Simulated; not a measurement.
Nudged elastic band of K16H (part 1 of 2)

System: K16H (defect cell, 17 atoms in the cell).
Method: DFT PBE, scalar-relativistic, plane waves, PAW, no spin polarisation.

The structure derives from an entry of the Crystallography Open Database. It belongs to a series of runs on one base structure; here: climbing-image band for the jump of H by 1.86 A.

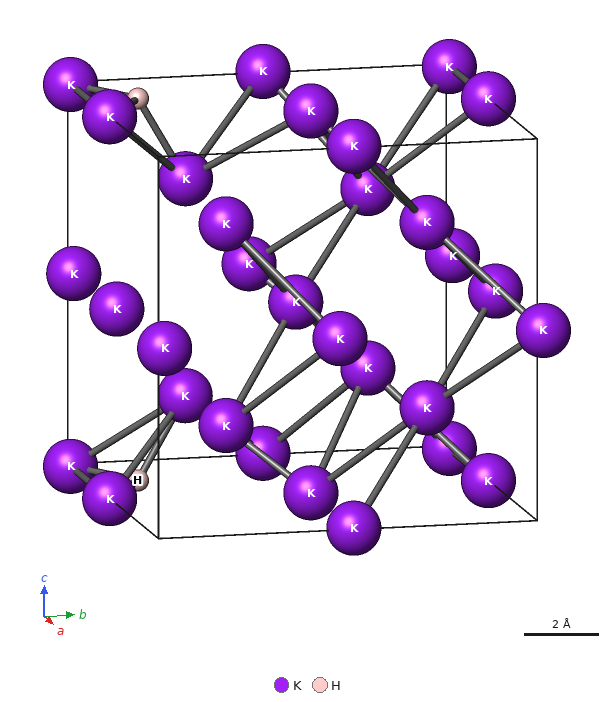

The starting structure (ball-and-stick view of the cell of the calculation, seen slightly off an axis).

**Summary**

- outcome: converged
- highest image above the start: 0.069 eV
- highest image above the end: 0.069 eV
- electrons treated: 145
- hardware: 4 threads of Intel Xeon (Sapphire Rapids), 16 GiB of memory available, shared host
- wall time: 5 min (CPU time 14 min)
- peak memory: 4 GiB

**Notes**

The order of the saddle point was not checked.

**The input**
```yaml
crystal:
  lattice:
    - [10.565258473, 0.0, 0.0]
    - [0.0, 10.565258473, 0.0]
    - [0.0, 0.0, 10.565258473]
  atoms:
    - { symbol: K, position: [0.0347235921, -0.0004871473, 2.07064e-05] }
    - { symbol: K, position: [0.4653371831, -0.0005212994, 2.29754e-05] }
    - { symbol: K, position: [-0.0137946707, 0.5190649389, 0.0002589542] }
    - { symbol: K, position: [0.0131892141, 0.0131742155, 0.4999792936] }
    - { symbol: K, position: [0.2500146046, 0.2504871473, 0.2154992122] }
    - { symbol: K, position: [0.5138075211, 0.5190897909, 0.0002638956] }
    - { symbol: K, position: [0.4868143939, 0.0131536892, 0.4999756015] }
    - { symbol: K, position: [0.7499916286, 0.2384471221, 0.2359890407] }
    - { symbol: K, position: [-0.0064561854, 0.4808046935, 0.4999000264] }
    - { symbol: K, position: [0.2499913746, 0.7327920905, 0.2650715986] }
    - { symbol: K, position: [0.2500161802, 0.2513135642, 0.7836379803] }
    - { symbol: K, position: [0.5064604926, 0.4808242715, 0.4998968814] }
    - { symbol: K, position: [0.7500094062, 0.7693569531, 0.2574060374] }
    - { symbol: K, position: [0.7499871611, 0.2386502229, 0.7641131865] }
    - { symbol: K, position: [0.2499948293, 0.7327787471, 0.7352666891] }
    - { symbol: K, position: [0.7500051707, 0.7691770249, 0.7427605967] }
    - { symbol: H, position: [0.2499970551, 0.1258356472, -0.0006452729] }
basis:
  ecutwfc: 420
  xc_grid: 2
kpoints:
  mp_grid: { grid: [2, 2, 2], shift: [0.5, 0.5, 0.5] }
hamiltonian:
  xc: pbe
scf:
  occupations: { method: gaussian, width: 0.1 }
output:
  forces: true
neb:
  images: 5
  f_tol: 0.05
  max_iterations: 70
  order_check: false
  final_atoms:
    - { symbol: K, position: [-0.0004871473, 0.0347235921, 2.07064e-05] }
    - { symbol: K, position: [0.5190649389, -0.0137946707, 0.0002589542] }
    - { symbol: K, position: [-0.0005212994, 0.4653371831, 2.29754e-05] }
    - { symbol: K, position: [0.0131742155, 0.0131892141, 0.4999792936] }
    - { symbol: K, position: [0.2504871473, 0.2500146046, 0.2154992122] }
    - { symbol: K, position: [0.5190897909, 0.5138075211, 0.0002638956] }
    - { symbol: K, position: [0.4808046935, -0.0064561854, 0.4999000264] }
    - { symbol: K, position: [0.7327920905, 0.2499913746, 0.2650715986] }
    - { symbol: K, position: [0.0131536892, 0.4868143939, 0.4999756015] }
    - { symbol: K, position: [0.2384471221, 0.7499916286, 0.2359890407] }
    - { symbol: K, position: [0.2513135642, 0.2500161802, 0.7836379803] }
    - { symbol: K, position: [0.4808242715, 0.5064604926, 0.4998968814] }
    - { symbol: K, position: [0.7693569531, 0.7500094062, 0.2574060374] }
    - { symbol: K, position: [0.7327787471, 0.2499948293, 0.7352666891] }
    - { symbol: K, position: [0.2386502229, 0.7499871611, 0.7641131865] }
    - { symbol: K, position: [0.7691770249, 0.7500051707, 0.7427605967] }
    - { symbol: H, position: [0.1258356472, 0.2499970551, -0.0006452729] }
```

Launch command:
```bash
dft run input.yaml --threads 4 --pin off --max-ram 8192MiB --backend cpu --events-out ev --progress --plain --runs-dir out
```

**Output**
```
Warning: neb: disabling space-group detection — the band's intermediate images generally break the endpoint symmetry, so no spatial operation reduces the k-mesh or symmetrises the density, except that a semilocal band can use its path's symmetry ahead of convergence; time reversal is kept, so that k and −k are solved as one point where they differ and the mesh holds both, and exact exchange and, on two spinor components, a DFT+U term hold to it where the run has them: on two components no moment then forms, and a state that bears one, which a typed moment (crystal.atoms[].spin; refused beside efield: under a hybrid functional) reaches, can lie lower, under hf by electronvolts; crystal.symmetry.detect: false (a key that needs symmetry detection or time reversal refuses this as the deck is read) with time_reversal: false beside it drops time reversal too
Engine: dft, x86_64-unknown-linux-gnu
Pseudopotentials: kind: paw
Pseudopotential: K, paw, valence charge 9, recommended cutoff 420 eV (normal), K.paw
Pseudopotential: H, paw, valence charge 1, recommended cutoff 420 eV (normal), H.paw
Functional definition: PBE
  parameter kappa = 0.804
  parameter beta = 0.06672455060314922
  exchange = pbe_x(kappa = kappa, mu = beta*pi^2/3)
  correlation = pbe_c(beta = beta)
parallel-image band execution: 4 concurrent image workers
NEB image 0
Crystal: 17 atoms, lattice volume = 1179.344 Å³
Basis set: ecut = 420 eV, 22983 PW (Γ), exchange–correlation on 144×144×144 points (8 copies of the dense FFT grid, shifted against one another)
Bands: 90, of which v1, the nominal top of the filled ones, is band 73 counted from 1 (72 counted from 0)
Symmetry: 1 space group operations
k-points: 4 of 8 (time reversal used)
Non-local potential: K, projectors of the file, l = 0: 3, l = 1: 2, l = 2: 2
Non-local potential: H, projectors of the file, l = 0: 2, l = 1: 1
PAW form: soft (Blöchl's): semilocal exchange-correlation on the pseudo side does not see the compensation charge
PAW one-centre angular grid: K, 110 points (default); XC on 64 Gauss nodes
PAW one-centre angular grid: H, 110 points (default); XC on 64 Gauss nodes
Initial density: superposition of atomic densities (neutral atoms: chi_scale 0, normalization atom), corrected by the library's trained network
Initial wavefunctions: pseudopotential atomic-orbital guess
Functional: x = pbe(κ = 0.804, μ = 0.2195149727645171), c = pbe(β = 0.06672455060314922)
SCF iter   1: F=—  HF=-24620.463896 eV  |F-HF|=—  |Δ(HF+E_count)|=         —  Δρ=5.70e-4  dr2=2.07e-2  ethr=1.77e-3  ⟨swp⟩=14.0  Hψ=1995  notcnv=0
preconditioner: auto → Resta (q_TF=auto, 1.924 Å⁻¹)  ε∞=5.4  [insulator: Δε(μ)=0.407 eV  Ē_g=2.136 eV  σ=0.100 eV  W_gap=0.78  n_scr=146 (ndim 8)  ℏωp=4.5 eV  f_vac=0.000  D(μ)=20.72/eV (n_scr^D=92)  ε∞_Penn≈5.4]
SCF iter   2: F=—  HF=-24620.467184 eV  |F-HF|=—  |Δ(HF+E_count)|=   3.29e-3  Δρ=3.37e-4  dr2=6.15e-3  ethr=1.43e-5  ⟨swp⟩=2.0  Hψ=452  notcnv=0
SCF iter   3: F=—  HF=-24620.468619 eV  |F-HF|=—  |Δ(HF+E_count)|=   1.44e-3  Δρ=1.23e-4  dr2=7.22e-4  ethr=4.24e-6  ⟨swp⟩=2.0  Hψ=372  notcnv=0
SCF iter   4: F=—  HF=-24620.468664 eV  |F-HF|=—  |Δ(HF+E_count)|=   4.48e-5  Δρ=4.46e-5  dr2=8.64e-5  ethr=4.98e-7  ⟨swp⟩=3.0  Hψ=587  notcnv=0
SCF iter   5: F=—  HF=-24620.469038 eV  |F-HF|=—  |Δ(HF+E_count)|=   3.74e-4  Δρ=1.41e-5  dr2=3.79e-6  ethr=5.96e-8  ⟨swp⟩=2.0  Hψ=376  notcnv=0
SCF iter   6: F=—  HF=-24620.469039 eV  |F-HF|=—  |Δ(HF+E_count)|=   1.10e-6  Δρ=6.10e-6  dr2=7.39e-7  ethr=2.61e-9  ⟨swp⟩=2.0  Hψ=564  notcnv=0
SCF iter   7: F=-24620.469039 eV  HF=-24620.469039 eV  |F-HF|=6.18e-11  |Δ(HF+E_count)|=   6.44e-9  Δρ=9.70e-7  dr2=4.37e-8  ethr=6.90e-11  ⟨swp⟩=3.0  Hψ=1268  notcnv=0
SCF 1 converged in 7 iterations: F = -24620.469039 eV  dr2 = 4.37e-8
  greatest PAW one-centre occupation: 0.988 electrons in one spin orbital (limit 2), on the K atom at site 9 (counted from 0), in its partial waves of l = 0
NSCF: frozen V_eff on 4 k-points
NEB image 6
SCF iter   1: F=—  HF=-24620.463160 eV  |F-HF|=—  |Δ(HF+E_count)|=         —  Δρ=5.67e-4  dr2=2.05e-2  ethr=1.77e-3  ⟨swp⟩=14.5  Hψ=1991  notcnv=0
preconditioner: auto → Resta (q_TF=auto, 1.924 Å⁻¹)  ε∞=5.4  [insulator: Δε(μ)=0.407 eV  Ē_g=2.136 eV  σ=0.100 eV  W_gap=0.77  n_scr=146 (ndim 8)  ℏωp=4.5 eV  f_vac=0.000  D(μ)=20.71/eV (n_scr^D=92)  ε∞_Penn≈5.4]
SCF iter   2: F=—  HF=-24620.467167 eV  |F-HF|=—  |Δ(HF+E_count)|=   4.01e-3  Δρ=3.37e-4  dr2=6.24e-3  ethr=1.41e-5  ⟨swp⟩=2.0  Hψ=450  notcnv=0
SCF iter   3: F=—  HF=-24620.468605 eV  |F-HF|=—  |Δ(HF+E_count)|=   1.44e-3  Δρ=1.15e-4  dr2=6.72e-4  ethr=4.30e-6  ⟨swp⟩=2.0  Hψ=372  notcnv=0
SCF iter   4: F=—  HF=-24620.468664 eV  |F-HF|=—  |Δ(HF+E_count)|=   5.92e-5  Δρ=4.51e-5  dr2=8.08e-5  ethr=4.64e-7  ⟨swp⟩=2.2  Hψ=406  notcnv=0
SCF iter   5: F=—  HF=-24620.469038 eV  |F-HF|=—  |Δ(HF+E_count)|=   3.74e-4  Δρ=1.40e-5  dr2=3.67e-6  ethr=5.57e-8  ⟨swp⟩=2.8  Hψ=574  notcnv=0
SCF iter   6: F=—  HF=-24620.469039 eV  |F-HF|=—  |Δ(HF+E_count)|=   1.02e-6  Δρ=6.35e-6  dr2=7.22e-7  ethr=2.53e-9  ⟨swp⟩=2.0  Hψ=558  notcnv=0
SCF iter   7: F=-24620.469039 eV  HF=-24620.469039 eV  |F-HF|=6.55e-10  |Δ(HF+E_count)|=   1.85e-8  Δρ=1.04e-6  dr2=4.57e-8  ethr=6.90e-11  ⟨swp⟩=3.0  Hψ=1269  notcnv=0
SCF 2 converged in 7 iterations: F = -24620.469039 eV  dr2 = 4.57e-8
[... from here on the iterations of each SCF are left out, up to the last one ...]
NSCF: frozen V_eff on 4 k-points
NEB end point (image 0): max|allowed force component| = 4.145e-3 eV/Å (the criterion of neb.relax_end_points is 1.000e-2)
NEB end point (image 6): max|allowed force component| = 4.146e-3 eV/Å (the criterion of neb.relax_end_points is 1.000e-2)
NEB image 1
preconditioner: auto → Resta (q_TF=auto, 1.924 Å⁻¹)  ε∞=5.4  [insulator: Δε(μ)=0.404 eV  Ē_g=2.130 eV  σ=0.100 eV  W_gap=0.77  n_scr=146 (ndim 8)  ℏωp=4.5 eV  f_vac=0.000  D(μ)=20.74/eV (n_scr^D=92)  ε∞_Penn≈5.4]
SCF 3 converged in 7 iterations: F = -24620.423491 eV  dr2 = 4.42e-8
NEB image 2
preconditioner: auto → Resta (q_TF=auto, 1.924 Å⁻¹)  ε∞=5.4  [insulator: Δε(μ)=0.402 eV  Ē_g=2.124 eV  σ=0.100 eV  W_gap=0.77  n_scr=146 (ndim 8)  ℏωp=4.5 eV  f_vac=0.000  D(μ)=20.74/eV (n_scr^D=92)  ε∞_Penn≈5.4]
SCF 4 converged in 7 iterations: F = -24620.359746 eV  dr2 = 4.93e-8
NEB image 3
preconditioner: auto → Resta (q_TF=auto, 1.924 Å⁻¹)  ε∞=5.4  [insulator: Δε(μ)=0.401 eV  Ē_g=2.121 eV  σ=0.100 eV  W_gap=0.77  n_scr=146 (ndim 8)  ℏωp=4.5 eV  f_vac=0.000  D(μ)=20.73/eV (n_scr^D=92)  ε∞_Penn≈5.4]
SCF 5 converged in 7 iterations: F = -24620.333450 eV  dr2 = 5.27e-8
NEB image 4
preconditioner: auto → Resta (q_TF=auto, 1.924 Å⁻¹)  ε∞=5.4  [insulator: Δε(μ)=0.403 eV  Ē_g=2.124 eV  σ=0.100 eV  W_gap=0.77  n_scr=146 (ndim 8)  ℏωp=4.5 eV  f_vac=0.000  D(μ)=20.72/eV (n_scr^D=92)  ε∞_Penn≈5.4]
SCF 6 converged in 7 iterations: F = -24620.359746 eV  dr2 = 4.52e-8
NEB image 5
preconditioner: auto → Resta (q_TF=auto, 1.924 Å⁻¹)  ε∞=5.4  [insulator: Δε(μ)=0.404 eV  Ē_g=2.130 eV  σ=0.100 eV  W_gap=0.77  n_scr=146 (ndim 8)  ℏωp=4.5 eV  f_vac=0.000  D(μ)=20.72/eV (n_scr^D=92)  ε∞_Penn≈5.4]
SCF 7 converged in 7 iterations: F = -24620.423491 eV  dr2 = 2.95e-8
NEB iter   1: max|band force component| = 1.500e-1 eV/Å  barrier→ = 0.1356 eV  barrier← = 0.1356 eV  CI = image 3  Δτ_max = 0.0400 Å  (49 SCF iters)
NEB image 1
Initial density: handed on by an earlier stage of this run
Initial wavefunctions: those handed on with the density
preconditioner: auto → Resta (q_TF=auto, 1.924 Å⁻¹)  ε∞=5.4  [insulator: Δε(μ)=0.406 eV  Ē_g=2.133 eV  σ=0.100 eV  W_gap=0.77  n_scr=146 (ndim 8)  ℏωp=4.5 eV  f_vac=0.000  D(μ)=20.73/eV (n_scr^D=92)  ε∞_Penn≈5.4]
SCF 8 converged in 5 iterations: F = -24620.429679 eV  dr2 = 2.94e-8
NEB image 2
preconditioner: auto → Resta (q_TF=auto, 1.924 Å⁻¹)  ε∞=5.4  [insulator: Δε(μ)=0.403 eV  Ē_g=2.125 eV  σ=0.100 eV  W_gap=0.77  n_scr=146 (ndim 8)  ℏωp=4.5 eV  f_vac=0.000  D(μ)=20.73/eV (n_scr^D=92)  ε∞_Penn≈5.4]
SCF 9 converged in 5 iterations: F = -24620.369937 eV  dr2 = 5.55e-8
NEB image 3
preconditioner: auto → Resta (q_TF=auto, 1.924 Å⁻¹)  ε∞=5.4  [insulator: Δε(μ)=0.401 eV  Ē_g=2.123 eV  σ=0.100 eV  W_gap=0.77  n_scr=146 (ndim 8)  ℏωp=4.5 eV  f_vac=0.000  D(μ)=20.73/eV (n_scr^D=92)  ε∞_Penn≈5.4]
SCF 10 converged in 5 iterations: F = -24620.345301 eV  dr2 = 7.01e-8
NEB image 4
SCF 11 converged in 5 iterations: F = -24620.369936 eV  dr2 = 5.57e-8
NEB image 5
SCF 12 converged in 5 iterations: F = -24620.429679 eV  dr2 = 2.97e-8
NEB iter   2: max|band force component| = 8.834e-2 eV/Å  barrier→ = 0.1237 eV  barrier← = 0.1237 eV  CI = image 3  Δτ_max = 0.2000 Å  (25 SCF iters)
[... from here on the SCF iterations and repeated set-up lines of each step are left out, up to the last step ...]
NEB image 1
SCF 13 converged in 7 iterations: F = -24620.457209 eV  dr2 = 2.63e-8
NEB image 2
SCF 14 converged in 7 iterations: F = -24620.402866 eV  dr2 = 1.39e-8
NEB image 3
SCF 15 converged in 6 iterations: F = -24620.362729 eV  dr2 = 4.91e-8
NEB image 4
SCF 16 converged in 7 iterations: F = -24620.402882 eV  dr2 = 1.40e-8
NEB image 5
SCF 17 converged in 7 iterations: F = -24620.457208 eV  dr2 = 2.59e-8
NEB iter   3: max|band force component| = 4.672e-2 eV/Å  barrier→ = 0.1063 eV  barrier← = 0.1063 eV  CI = image 3  Δτ_max = 0.1540 Å  (34 SCF iters)
NEB image 3
SCF 18 converged in 7 iterations: F = -24620.380075 eV  dr2 = 1.57e-8
NEB iter   4: max|band force component| = 2.884e-1 eV/Å  barrier→ = 0.0890 eV  barrier← = 0.0890 eV  CI = image 3  Δτ_max = 0.1997 Å  (7 SCF iters)
NEB image 1
SCF 19 converged in 6 iterations: F = -24620.457165 eV  dr2 = 2.88e-8
NEB image 2
SCF 20 converged in 7 iterations: F = -24620.422171 eV  dr2 = 2.14e-8
NEB image 3
SCF 21 converged in 6 iterations: F = -24620.391070 eV  dr2 = 7.36e-8
NEB image 4
SCF 22 converged in 7 iterations: F = -24620.422169 eV  dr2 = 2.16e-8
NEB image 5
SCF 23 converged in 6 iterations: F = -24620.457164 eV  dr2 = 2.92e-8
NEB iter   5: max|band force component| = 2.282e-2 eV/Å  barrier→ = 0.0780 eV  barrier← = 0.0780 eV  CI = image 3  Δτ_max = 0.1182 Å  (32 SCF iters)
NEB image 3
SCF 24 converged in 6 iterations: F = -24620.398315 eV  dr2 = 6.39e-8
NEB iter   6: max|band force component| = 3.747e-1 eV/Å  barrier→ = 0.0707 eV  barrier← = 0.0707 eV  CI = image 3  Δτ_max = 0.1227 Å  (6 SCF iters)
NEB image 1
preconditioner: auto → Resta (q_TF=auto, 1.924 Å⁻¹)  ε∞=5.3  [insulator: Δε(μ)=0.413 eV  Ē_g=2.140 eV  σ=0.100 eV  W_gap=0.77  n_scr=146 (ndim 8)  ℏωp=4.5 eV  f_vac=0.000  D(μ)=20.79/eV (n_scr^D=122)  ε∞_Penn≈5.3]
SCF 25 converged in 6 iterations: F = -24620.456680 eV  dr2 = 2.14e-8
NEB image 2
preconditioner: auto → Resta (q_TF=auto, 1.924 Å⁻¹)  ε∞=5.3  [insulator: Δε(μ)=0.420 eV  Ē_g=2.146 eV  σ=0.100 eV  W_gap=0.77  n_scr=146 (ndim 8)  ℏωp=4.5 eV  f_vac=0.000  D(μ)=20.88/eV (n_scr^D=122)  ε∞_Penn≈5.3]
SCF 26 converged in 7 iterations: F = -24620.423741 eV  dr2 = 8.37e-9
NEB image 3
preconditioner: auto → Resta (q_TF=auto, 1.924 Å⁻¹)  ε∞=5.3  [insulator: Δε(μ)=0.423 eV  Ē_g=2.145 eV  σ=0.100 eV  W_gap=0.78  n_scr=146 (ndim 8)  ℏωp=4.5 eV  f_vac=0.000  D(μ)=20.98/eV (n_scr^D=122)  ε∞_Penn≈5.3]
SCF 27 converged in 5 iterations: F = -24620.399816 eV  dr2 = 6.58e-8
NEB image 4
SCF 28 converged in 7 iterations: F = -24620.423742 eV  dr2 = 8.44e-9
NEB image 5
iter 1 solved again at ethr=2.40e-6 eV; its pass at ethr=3.10e-3 eV (dr2=3.49e-3 eV) is discarded
SCF iter   1: F=—  HF=-24620.456868 eV  |F-HF|=—  |Δ(HF+E_count)|=         —  Δρ=4.47e-4  dr2=3.18e-3  ethr=2.40e-6  ⟨swp⟩=2.0  Hψ=1552  notcnv=0
SCF iter   2: F=—  HF=-24620.456363 eV  |F-HF|=—  |Δ(HF+E_count)|=   5.05e-4  Δρ=2.35e-4  dr2=1.04e-3  ethr=2.19e-6  ⟨swp⟩=2.0  Hψ=364  notcnv=0
SCF iter   3: F=—  HF=-24620.456190 eV  |F-HF|=—  |Δ(HF+E_count)|=   1.73e-4  Δρ=3.16e-5  dr2=3.05e-5  ethr=7.14e-7  ⟨swp⟩=2.0  Hψ=408  notcnv=0
SCF iter   4: F=—  HF=-24620.456676 eV  |F-HF|=—  |Δ(HF+E_count)|=   4.86e-4  Δρ=1.31e-5  dr2=4.00e-6  ethr=2.10e-8  ⟨swp⟩=2.0  Hψ=444  notcnv=0
SCF iter   5: F=—  HF=-24620.456679 eV  |F-HF|=—  |Δ(HF+E_count)|=   2.41e-6  Δρ=2.59e-6  dr2=1.91e-7  ethr=2.76e-9  ⟨swp⟩=2.0  Hψ=408  notcnv=0
SCF iter   6: F=-24620.456679 eV  HF=-24620.456679 eV  |F-HF|=3.79e-9  |Δ(HF+E_count)|=   7.01e-8  Δρ=8.81e-7  dr2=2.14e-8  ethr=6.90e-11  ⟨swp⟩=5.0  Hψ=1060  notcnv=0
SCF 29 converged in 6 iterations: F = -24620.456679 eV  dr2 = 2.14e-8
NEB image 1
NSCF: frozen V_eff on 4 k-points
NEB image 2
NSCF: frozen V_eff on 4 k-points
NEB image 4
NSCF: frozen V_eff on 4 k-points
NEB image 5
NSCF: frozen V_eff on 4 k-points
NEB image 3
NSCF: frozen V_eff on 4 k-points
the band table was solved once a step of the walk had ended and its energy, with any forces and stress, was formed, with the checks that follow a solve (1790 applications of the Hamiltonian). They found nothing against the state; the energy, forces and stress were not computed again (output.eigenvalues in the input reference)
NEB iter   7: max|band force component| = 4.972e-2 eV/Å  barrier→ = 0.0692 eV  barrier← = 0.0692 eV  CI = image 3  Δτ_max = 0.0000 Å  (31 SCF iters)
```

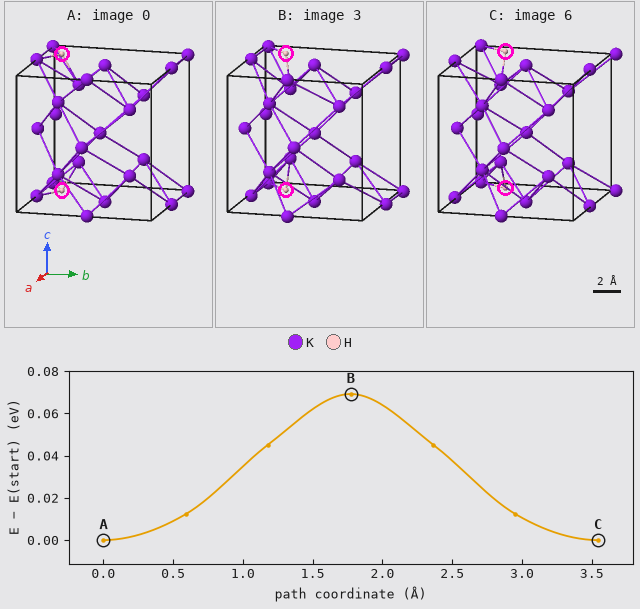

Images of the last band (counted from 0; ball-and-stick, simulation cell, seen slightly off an axis), with the moving atom and its periodic copies ringed, above the energy along the path; the line is a cubic interpolation that uses the forces. The highest image is number 3, 0.069 eV above the start and 0.069 eV above the end (the climbing image); start and end have the same energy. The path is 3.54 Å long, and H17 moves most (1.86 Å). The band converged in 7 iterations.

```
SCF converged after 5 iterations
Free energy (F): -24620.399816 eV
Harris-Foulkes:  -24620.399816 eV  (|F-HF|=3.51e-9)
Internal energy: -24620.294896 eV  (E = F + TS)
E sigma→0 (E₀):  -24620.347356 eV
Entropy (-TS):   -0.104920 eV (-6.172 meV/atom)
Fermi energy:    1.895509 eV
--- Per-component energies (eV) ---
  E_band       = -2287.564264
  E_kinetic    = 4049.499099
  E_local      = -12179.788440  (includes V_loc(G=0)·N_el)
  E_nonlocal   = 207.767797
  E_hartree    = 4359.537924
  E_xc         = -2150.028136
  E_vxc        = -2621.413646  (∫ρ·V_xc dr)
  E_paw        = -12509.871697  (= ΣΔE_a)
  E_vpaw       = -462.704365  (= ΣTr[D̂ρ^β])
  E_aug_tail   = -0.001134  (compensation charges beyond the density's cutoff)
  E_ewald      = -6397.410309
  E_smearing   = -0.104920  (= −TS)
  E_closure    = -0.000000  (closes the sum)
  Σ components = -24620.399816   (vs F -24620.399816, Δ=0.00e0)
```
